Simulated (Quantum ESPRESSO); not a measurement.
## Run report: PbI2, band-structure run (part 1 of 2)

The run: band-structure run of PbI2 (3 atoms in the cell). Method and program: Kohn-Sham DFT of a periodic cell, PBEsol, GBRV 1.5 PBEsol, no spin polarisation (Quantum ESPRESSO 7.5).

The structure derives from an entry of the Crystallography Open Database.

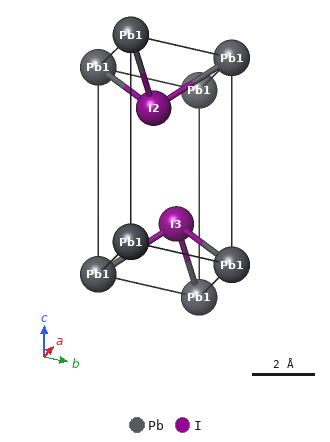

Figure 1. The structure as given in the input (ball-and-stick view of the cell of the calculation, seen at an oblique angle; atoms are numbered from 1 in the order of the input). An atom can appear more than once, as a periodic image. Near neighbours in the periodic cell (some may lie outside the picture): Pb has 6 I at 3.21 Å; I has 3 Pb at 3.21 Å.

**Input file**
```
&CONTROL
  calculation = 'scf'
  prefix = 'pwscf'
  outdir = './tmp'
  pseudo_dir = './pseudo'
  tprnfor = .true.
  tstress = .true.
  disk_io = 'low'
/
&SYSTEM
  ibrav = 0
  celldm(1) = 8
  nat = 3
  ntyp = 2
  ecutwfc = 45
  ecutrho = 360
  nbnd = 21
  occupations = 'smearing'
  smearing = 'fd'
  degauss = 0.00367493
/
&ELECTRONS
  conv_thr = 6d-10
  electron_maxstep = 120
  mixing_beta = 0.5
/
ATOMIC_SPECIES
Pb   207.2000 pb_pbesol_v1.uspp.F.UPF
I    126.9045 i_pbesol_v1.uspp.F.UPF
CELL_PARAMETERS alat
  1.0759628122088   0.0000000000000   0.0000000000000
 -0.5379814061044   0.9318111288912   0.0000000000000
  0.0000000000000   0.0000000000000   1.6480773964392
ATOMIC_POSITIONS crystal
Pb     0.0000000000    0.0000000000    0.0000000000
I      0.6666666667    0.3333333333    0.7350000000
I      0.3333333333    0.6666666667    0.2650000000
K_POINTS automatic
7 7 4 0 0 0
```

**File bands_first_try.in**
```
&CONTROL
  calculation = 'bands'
  prefix = 'pwscf'
  outdir = './tmp'
  pseudo_dir = './pseudo'
  disk_io = 'low'
  verbosity = 'high'
/
&SYSTEM
  ibrav = 0
  celldm(1) = 8
  nat = 3
  ntyp = 2
  ecutwfc = 45
  ecutrho = 360
  nbnd = 21
  occupations = 'smearing'
  smearing = 'fd'
  degauss = 0.00367493
/
&ELECTRONS
  conv_thr = 1d-08
  electron_maxstep = 120
  mixing_beta = 0.5
  diago_full_acc = .true.
  startingwfc = 'random'
/
ATOMIC_SPECIES
Pb   207.2000 pb_pbesol_v1.uspp.F.UPF
I    126.9045 i_pbesol_v1.uspp.F.UPF
CELL_PARAMETERS alat
  1.0759628122088   0.0000000000000   0.0000000000000
 -0.5379814061044   0.9318111288912   0.0000000000000
  0.0000000000000   0.0000000000000   1.6480773964392
ATOMIC_POSITIONS crystal
Pb     0.0000000000    0.0000000000    0.0000000000
I      0.6666666667    0.3333333333    0.7350000000
I      0.3333333333    0.6666666667    0.2650000000
K_POINTS crystal
60
 0.0000000000  0.0000000000  0.0000000000 1
 0.0714285714  0.0000000000  0.0000000000 1
 0.1428571429  0.0000000000  0.0000000000 1
 0.2142857143  0.0000000000  0.0000000000 1
 0.2857142857  0.0000000000  0.0000000000 1
 0.3571428571  0.0000000000  0.0000000000 1
 0.4285714286  0.0000000000  0.0000000000 1
 0.5000000000  0.0000000000  0.0000000000 1
 0.4583333333  0.0833333333  0.0000000000 1
 0.4166666667  0.1666666667  0.0000000000 1
 0.3750000000  0.2500000000  0.0000000000 1
 0.3333333333  0.3333333333  0.0000000000 1
 0.2962962963  0.2962962963  0.0000000000 1
 0.2592592593  0.2592592593  0.0000000000 1
 0.2222222222  0.2222222222  0.0000000000 1
 0.1851851852  0.1851851852  0.0000000000 1
 0.1481481481  0.1481481481  0.0000000000 1
 0.1111111111  0.1111111111  0.0000000000 1
 0.0740740741  0.0740740741  0.0000000000 1
 0.0370370370  0.0370370370  0.0000000000 1
 0.0000000000  0.0000000000  0.0000000000 1
 0.0000000000  0.0000000000  0.1250000000 1
 0.0000000000  0.0000000000  0.2500000000 1
 0.0000000000  0.0000000000  0.3750000000 1
 0.0000000000  0.0000000000  0.5000000000 1
 0.0625000000  0.0000000000  0.5000000000 1
 0.1250000000  0.0000000000  0.5000000000 1
 0.1875000000  0.0000000000  0.5000000000 1
 0.2500000000  0.0000000000  0.5000000000 1
 0.3125000000  0.0000000000  0.5000000000 1
 0.3750000000  0.0000000000  0.5000000000 1
 0.4375000000  0.0000000000  0.5000000000 1
 0.5000000000  0.0000000000  0.5000000000 1
 0.4666666667  0.0666666667  0.5000000000 1
 0.4333333333  0.1333333333  0.5000000000 1
 0.4000000000  0.2000000000  0.5000000000 1
 0.3666666667  0.2666666667  0.5000000000 1
 0.3333333333  0.3333333333  0.5000000000 1
 0.3030303030  0.3030303030  0.5000000000 1
 0.2727272727  0.2727272727  0.5000000000 1
 0.2424242424  0.2424242424  0.5000000000 1
 0.2121212121  0.2121212121  0.5000000000 1
 0.1818181818  0.1818181818  0.5000000000 1
 0.1515151515  0.1515151515  0.5000000000 1
 0.1212121212  0.1212121212  0.5000000000 1
 0.0909090909  0.0909090909  0.5000000000 1
 0.0606060606  0.0606060606  0.5000000000 1
 0.0303030303  0.0303030303  0.5000000000 1
 0.0000000000  0.0000000000  0.5000000000 1
 0.5000000000  0.0000000000  0.5000000000 1
 0.5000000000  0.0000000000  0.4000000000 1
 0.5000000000  0.0000000000  0.3000000000 1
 0.5000000000  0.0000000000  0.2000000000 1
 0.5000000000  0.0000000000  0.1000000000 1
 0.5000000000  0.0000000000  0.0000000000 1
 0.3333333333  0.3333333333  0.0000000000 1
 0.3333333333  0.3333333333  0.1250000000 1
 0.3333333333  0.3333333333  0.2500000000 1
 0.3333333333  0.3333333333  0.3750000000 1
 0.3333333333  0.3333333333  0.5000000000 1
```

**File bands.in**
```
&CONTROL
  calculation = 'bands'
  prefix = 'pwscf'
  outdir = './tmp'
  pseudo_dir = './pseudo'
  disk_io = 'low'
  verbosity = 'high'
/
&SYSTEM
  ibrav = 0
  celldm(1) = 8
  nat = 3
  ntyp = 2
  ecutwfc = 45
  ecutrho = 360
  nbnd = 21
  occupations = 'smearing'
  smearing = 'fd'
  degauss = 0.00367493
/
&ELECTRONS
  conv_thr = 1d-08
  electron_maxstep = 120
  mixing_beta = 0.5
  diago_full_acc = .true.
/
ATOMIC_SPECIES
Pb   207.2000 pb_pbesol_v1.uspp.F.UPF
I    126.9045 i_pbesol_v1.uspp.F.UPF
CELL_PARAMETERS alat
  1.0759628122088   0.0000000000000   0.0000000000000
 -0.5379814061044   0.9318111288912   0.0000000000000
  0.0000000000000   0.0000000000000   1.6480773964392
ATOMIC_POSITIONS crystal
Pb     0.0000000000    0.0000000000    0.0000000000
I      0.6666666667    0.3333333333    0.7350000000
I      0.3333333333    0.6666666667    0.2650000000
K_POINTS crystal
60
 0.0000000000  0.0000000000  0.0000000000 1
 0.0714285714  0.0000000000  0.0000000000 1
 0.1428571429  0.0000000000  0.0000000000 1
 0.2142857143  0.0000000000  0.0000000000 1
 0.2857142857  0.0000000000  0.0000000000 1
 0.3571428571  0.0000000000  0.0000000000 1
 0.4285714286  0.0000000000  0.0000000000 1
 0.5000000000  0.0000000000  0.0000000000 1
 0.4583333333  0.0833333333  0.0000000000 1
 0.4166666667  0.1666666667  0.0000000000 1
 0.3750000000  0.2500000000  0.0000000000 1
 0.3333333333  0.3333333333  0.0000000000 1
 0.2962962963  0.2962962963  0.0000000000 1
 0.2592592593  0.2592592593  0.0000000000 1
 0.2222222222  0.2222222222  0.0000000000 1
 0.1851851852  0.1851851852  0.0000000000 1
 0.1481481481  0.1481481481  0.0000000000 1
 0.1111111111  0.1111111111  0.0000000000 1
 0.0740740741  0.0740740741  0.0000000000 1
 0.0370370370  0.0370370370  0.0000000000 1
 0.0000000000  0.0000000000  0.0000000000 1
 0.0000000000  0.0000000000  0.1250000000 1
 0.0000000000  0.0000000000  0.2500000000 1
 0.0000000000  0.0000000000  0.3750000000 1
 0.0000000000  0.0000000000  0.5000000000 1
 0.0625000000  0.0000000000  0.5000000000 1
 0.1250000000  0.0000000000  0.5000000000 1
 0.1875000000  0.0000000000  0.5000000000 1
 0.2500000000  0.0000000000  0.5000000000 1
 0.3125000000  0.0000000000  0.5000000000 1
 0.3750000000  0.0000000000  0.5000000000 1
 0.4375000000  0.0000000000  0.5000000000 1
 0.5000000000  0.0000000000  0.5000000000 1
 0.4666666667  0.0666666667  0.5000000000 1
 0.4333333333  0.1333333333  0.5000000000 1
 0.4000000000  0.2000000000  0.5000000000 1
 0.3666666667  0.2666666667  0.5000000000 1
 0.3333333333  0.3333333333  0.5000000000 1
 0.3030303030  0.3030303030  0.5000000000 1
 0.2727272727  0.2727272727  0.5000000000 1
 0.2424242424  0.2424242424  0.5000000000 1
 0.2121212121  0.2121212121  0.5000000000 1
 0.1818181818  0.1818181818  0.5000000000 1
 0.1515151515  0.1515151515  0.5000000000 1
 0.1212121212  0.1212121212  0.5000000000 1
 0.0909090909  0.0909090909  0.5000000000 1
 0.0606060606  0.0606060606  0.5000000000 1
 0.0303030303  0.0303030303  0.5000000000 1
 0.0000000000  0.0000000000  0.5000000000 1
 0.5000000000  0.0000000000  0.5000000000 1
 0.5000000000  0.0000000000  0.4000000000 1
 0.5000000000  0.0000000000  0.3000000000 1
 0.5000000000  0.0000000000  0.2000000000 1
 0.5000000000  0.0000000000  0.1000000000 1
 0.5000000000  0.0000000000  0.0000000000 1
 0.3333333333  0.3333333333  0.0000000000 1
 0.3333333333  0.3333333333  0.1250000000 1
 0.3333333333  0.3333333333  0.2500000000 1
 0.3333333333  0.3333333333  0.3750000000 1
 0.3333333333  0.3333333333  0.5000000000 1
```

Run on 2 threads of Arm Neoverse V2, 24 GiB of memory available, shared host.

Launched with:
```bash
OMP_NUM_THREADS=1 mpirun -n 2 pw.x -nk 2 -in pw.in > pw.out
OMP_NUM_THREADS=1 mpirun -n 2 pw.x -nk 2 -in bands_first_try.in > bands_first_try.out
OMP_NUM_THREADS=1 mpirun -n 2 pw.x -nk 2 -in bands.in > bands.out
```

**The program's output**
```
This program is part of the open-source Quantum ESPRESSO suite
     for quantum simulation of materials; please cite
         "P. Giannozzi et al., J. Phys.:Condens. Matter 21 395502 (2009);
         "P. Giannozzi et al., J. Phys.:Condens. Matter 29 465901 (2017);
         "P. Giannozzi et al., J. Chem. Phys. 152 154105 (2020);
          URL
     in publications or presentations arising from this work. More details at

     Message from routine setup:
     using ibrav=0 with symmetry is DISCOURAGED, use correct ibrav instead

     K-points division:     npool     =       2
     Subspace diagonalization in iterative solution of the eigenvalue problem:
     a serial algorithm will be used

     G-vector sticks info
     --------------------
     sticks:   dense  smooth     PW     G-vecs:    dense   smooth      PW
     Sum        1813     925    265                97471    34593    5335

     Using Slab Decomposition

     bravais-lattice index     =            0
     lattice parameter (alat)  =       8.0000  a.u.
     unit-cell volume          =     846.0046 (a.u.)^3
     number of atoms/cell      =            3
     number of atomic types    =            2
     number of electrons       =        28.00
     number of Kohn-Sham states=           21
     kinetic-energy cutoff     =      45.0000  Ry
     charge density cutoff     =     360.0000  Ry
     scf convergence threshold =      6.0E-10
     mixing beta               =       0.5000
     number of iterations used =            8  plain     mixing
     Exchange-correlation= SLA  PW   PSX  PSC
                           (   1   4  10   8   0   0   0)

     celldm(1)=   8.000000  celldm(2)=   0.000000  celldm(3)=   0.000000
     celldm(4)=   0.000000  celldm(5)=   0.000000  celldm(6)=   0.000000

     crystal axes: (cart. coord. in units of alat)
               a(1) = (   1.075963   0.000000   0.000000 )
               a(2) = (  -0.537981   0.931811   0.000000 )
               a(3) = (   0.000000   0.000000   1.648077 )

     reciprocal axes: (cart. coord. in units 2 pi/alat)
               b(1) = (  0.929400  0.536589 -0.000000 )
               b(2) = (  0.000000  1.073179  0.000000 )
               b(3) = (  0.000000 -0.000000  0.606768 )

     PseudoPot. # 1 for Pb read from file:
     pb_pbesol_v1.uspp.F.UPF
     Pseudo is Ultrasoft + core correction, Zval = 14.0
     Generated by new atomic code, or converted to UPF format
     Using radial grid of  899 points,  6 beta functions with:
                l(1) =   0
                l(2) =   0
                l(3) =   1
                l(4) =   1
                l(5) =   2
                l(6) =   2
     Q(r) pseudized with  6 coefficients,  rinner =    1.000   1.000   1.000
                                                       1.000   1.000

     PseudoPot. # 2 for I  read from file:
     i_pbesol_v1.uspp.F.UPF
     Pseudo is Ultrasoft + core correction, Zval =  7.0
     Generated by new atomic code, or converted to UPF format
     Using radial grid of  893 points,  6 beta functions with:
                l(1) =   0
                l(2) =   0
                l(3) =   1
                l(4) =   1
                l(5) =   2
                l(6) =   2
     Q(r) pseudized with  8 coefficients,  rinner =    1.500   1.500   1.500
                                                       1.500   1.500

     atomic species   valence    mass     pseudopotential
     Pb               14.00   207.20000     Pb( 1.00)
     I                 7.00   126.90450     I ( 1.00)

     12 Sym. Ops., with inversion, found

   Cartesian axes

     site n.     atom                  positions (alat units)
         1        Pb     tau(   1) = (   0.0000000   0.0000000   0.0000000  )
         2        I      tau(   2) = (   0.5379814   0.3106037   1.2113369  )
         3        I      tau(   3) = (  -0.0000000   0.6212074   0.4367405  )

     number of k points=    28  Fermi-Dirac smearing, width (Ry)=  0.0037
                       cart. coord. in units 2pi/alat
        k(    1) = (   0.0000000   0.0000000   0.0000000), wk =   0.0102041
        k(    2) = (   0.0000000   0.0000000   0.1516919), wk =   0.0204082
        k(    3) = (   0.0000000   0.0000000  -0.3033838), wk =   0.0102041
        k(    4) = (   0.0000000   0.1533113   0.0000000), wk =   0.0612245
        k(    5) = (   0.0000000   0.1533113   0.1516919), wk =   0.0612245
        k(    6) = (   0.0000000   0.1533113  -0.3033838), wk =   0.0612245
        k(    7) = (   0.0000000   0.3066225   0.0000000), wk =   0.0612245
        k(    8) = (   0.0000000   0.3066225   0.1516919), wk =   0.0612245
        k(    9) = (   0.0000000   0.3066225  -0.3033838), wk =   0.0612245
        k(   10) = (   0.0000000   0.4599338   0.0000000), wk =   0.0612245
        k(   11) = (   0.0000000   0.4599338   0.1516919), wk =   0.0612245
        k(   12) = (   0.0000000   0.4599338  -0.3033838), wk =   0.0612245
        k(   13) = (   0.1327715   0.2299669   0.0000000), wk =   0.0612245
        k(   14) = (   0.1327715   0.2299669   0.1516919), wk =   0.1224490
        k(   15) = (   0.1327715   0.2299669  -0.3033838), wk =   0.0612245
        k(   16) = (   0.1327715   0.3832782   0.0000000), wk =   0.1224490
        k(   17) = (   0.1327715   0.3832782   0.1516919), wk =   0.1224490
        k(   18) = (   0.1327715   0.3832782  -0.3033838), wk =   0.1224490
        k(   19) = (   0.1327715   0.5365894   0.0000000), wk =   0.0612245
        k(   20) = (   0.1327715   0.5365894   0.1516919), wk =   0.1224490
        k(   21) = (   0.1327715   0.5365894  -0.3033838), wk =   0.0612245
        k(   22) = (   0.2655429   0.4599338   0.0000000), wk =   0.0612245
        k(   23) = (   0.2655429   0.4599338   0.1516919), wk =   0.1224490
        k(   24) = (   0.2655429   0.4599338  -0.3033838), wk =   0.0612245
        k(   25) = (   0.0000000   0.1533113  -0.1516919), wk =   0.0612245
        k(   26) = (   0.0000000   0.3066225  -0.1516919), wk =   0.0612245
        k(   27) = (   0.0000000   0.4599338  -0.1516919), wk =   0.0612245
        k(   28) = (  -0.1327715   0.3832782  -0.1516919), wk =   0.1224490

     Dense  grid:    97471 G-vectors     FFT dimensions: (  54,  54,  80)

     Smooth grid:    34593 G-vectors     FFT dimensions: (  40,  40,  60)

     Check: negative core charge=   -0.000001

     Initial potential from superposition of free atoms

     starting charge      27.9977, renormalised to      28.0000

     negative rho (up, down):  1.617E-02 0.000E+00
     Starting wfcs are   17 randomized atomic wfcs +    4 random wfcs

     Self-consistent Calculation

     iteration #  1     ecut=    45.00 Ry     beta= 0.50
     Davidson diagonalization with overlap
     ethr =  1.00E-02,  avg # of iterations =  5.5

     Threshold (ethr) on eigenvalues was too large:
     Diagonalizing with lowered threshold

     Davidson diagonalization with overlap
     ethr =  1.67E-04,  avg # of iterations =  3.2

     negative rho (up, down):  1.544E-02 0.000E+00
```

Time and hardware: the PBEsol band structure behind this (3 atoms in its input) needed 1.8 min (wall time) on 2 MPI ranks of Arm Neoverse V2. The machine was shared, so the time is rough.
